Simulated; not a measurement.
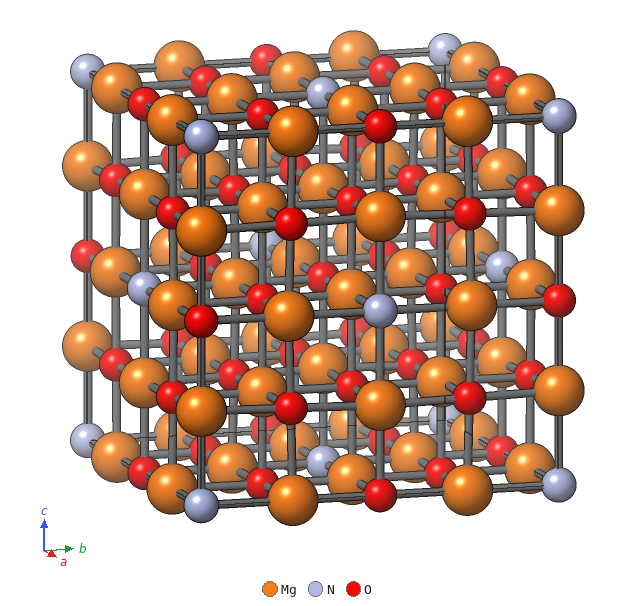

Shown here is a ball-and-stick view of the crystal, taken slightly off an axis. The lines enclose the conventional unit cell; boundary atoms appear with their images.

Contacts drawn as bonds: Mg–N up to 2.74 Å, Mg–O up to 2.68 Å (cut-off distances).

The composition is Mg₈NO₇.

Question: What lies around O?

Answer: Six Mg in an octahedral arrangement.

Question: Does the bonding give isolated units, chains, sheets or a framework?

Answer: The bonds build a three-dimensional framework.

The structure was taken from a structure listed in the Materials Project, repeated into a supercell with a point defect put in. The atoms were relaxed in a fixed cell with DFT PBE, scalar-relativistic, plane waves, PAW.

Time and hardware: the PBE relaxation behind this (16 atoms in its input) took 8 s of wall time on 4 threads of Intel Xeon at 2.7 GHz, with a peak memory of 0.64 GiB. The host was shared, so the time is rough. The program was a development build.
